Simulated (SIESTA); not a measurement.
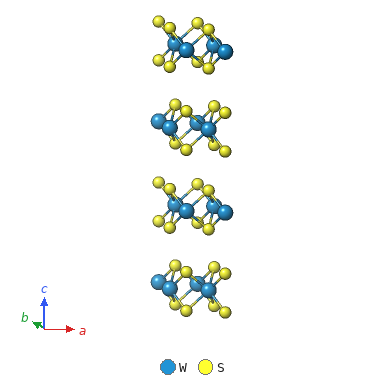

System: WS₂, space group P-3m1 (No. 164). The picture shows the slab (repeated in the plane, vacuum cut away).

Structure:
```yaml
crystal:
  lattice:
    - [3.18312, 0.00000, 0.00000]
    - [-1.59156, 2.75666, 0.00000]
    - [0.00000, 0.00000, 35.18056]
  atoms:
    - { symbol: W, position: [0.33333, 0.66667, 0.59232] }
    - { symbol: W, position: [0.33333, 0.66667, 0.22340] }
    - { symbol: W, position: [0.66667, 0.33333, 0.77660] }
    - { symbol: W, position: [0.66667, 0.33333, 0.40768] }
    - { symbol: S, position: [0.33333, 0.66667, 0.82115] }
    - { symbol: S, position: [0.33333, 0.66667, 0.45202] }
    - { symbol: S, position: [0.66667, 0.33333, 0.63662] }
    - { symbol: S, position: [0.66667, 0.33333, 0.26774] }
    - { symbol: S, position: [0.33333, 0.66667, 0.73226] }
    - { symbol: S, position: [0.33333, 0.66667, 0.36338] }
    - { symbol: S, position: [0.66667, 0.33333, 0.54798] }
    - { symbol: S, position: [0.66667, 0.33333, 0.17885] }
```

How it was computed, with SIESTA 5.4.2: DFT in numerical atomic orbitals with pseudopotentials, no spin polarisation; energies at scaled volumes of the given cell, shape and fractions fixed, counted from the fit's minimum, third-order Birch-Murnaghan fit. Level: PBEsol.

- k mesh: 8×8×1
- occupations: Fermi–Dirac
- smearing width: 0.05 eV
- potentials: PseudoDojo 0.4 standard, converted to PSML, two zetas on semicore shells
- program settings: basis DZP, mesh cutoff 800 Ry

Predict the energy against volume. The volume takes the values 24.18, 24.70, 25.21, 25.73, 26.24, 26.75, 27.27 Å³/atom.

A third-order Birch–Murnaghan fit gives V0 = 25.73 Å³/atom, B0 = 117 GPa and B′ = 4.3. The energy is 37.93 meV/atom at volume 24.18 Å³/atom and 30.26 meV/atom at 27.27 Å³/atom; the lowest computed point is at volume 25.73 Å³/atom (0.00 meV/atom).

```tsv
volume (Å³/atom)	energy (meV/atom)
24.18	37.93
24.70	16.28
25.21	3.97
25.73	0.00
26.24	3.55
26.75	13.89
27.27	30.26
```

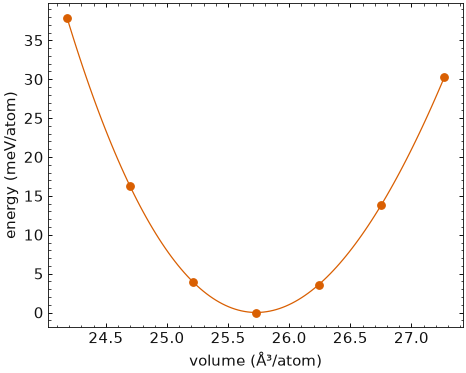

Note: mulliken charges mean little with such far-reaching orbitals; short basis over semicore shells; the atomic fractions, and in a volume scan the shape, are frozen while scaling, which makes layered, chain and framework solids too stiff.

The PBEsol equation of state behind this (12 atoms in its input) took 31 min (wall time) on one thread of Intel Xeon Platinum 8259CL (Skylake/Cascade Lake). The host was shared with other jobs, which can slow a run.
